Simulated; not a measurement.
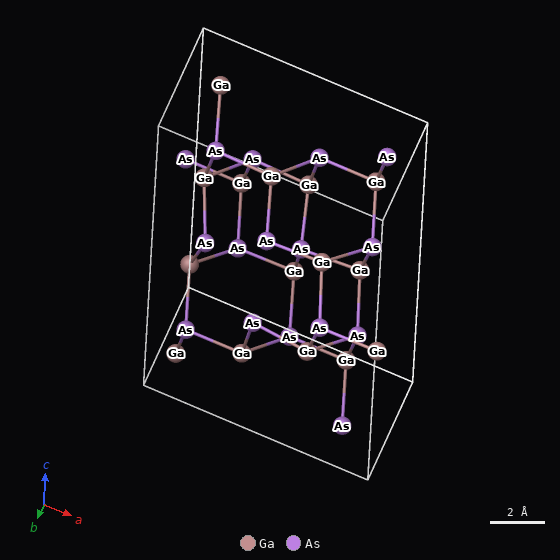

The image is a ball-and-stick drawing of a crystal, viewed from a general direction. The edges of the supercell are marked. The host is GaAs, in a cell of 32 sites, and the cell carries a charge of -1.

Identify the point defect.

Answer. A gallium vacancy. Around the empty site lie four As at about 2.2 Å.

Computational set-up: DFT PBEsol, scalar-relativistic, plane waves, PAW, a plane-wave cutoff of 420 eV, 2×2×2 k-mesh, Gaussian smearing of 0.02 eV, collinear spins.

Is a magnetic moment found?

Answer. Yes, a net moment of 0.5 μB per cell in this solution, though bands are partly filled on the k-mesh, so it needn't be a moment of the defect.

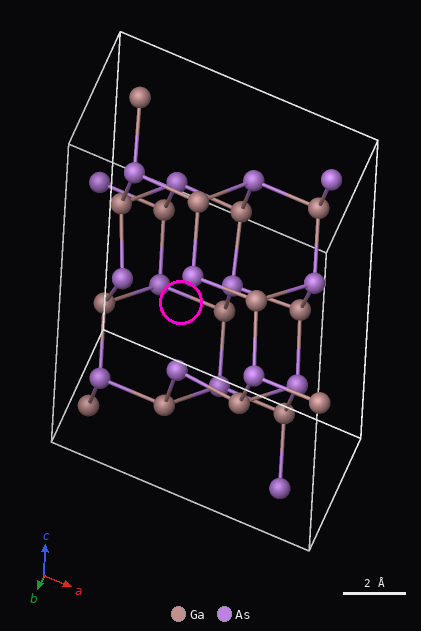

The same cell with a ring at the defect's site.

The atoms were relaxed in the host's cell with the program, DFT PBEsol, scalar-relativistic, plane waves, PAW.

Time and hardware: the PBEsol relaxation behind this (31 atoms in its input) took 9.6 min on 8 threads of Arm Neoverse V2, with a peak memory of 6.3 GiB. The machine was shared with other jobs. The program was a development build.
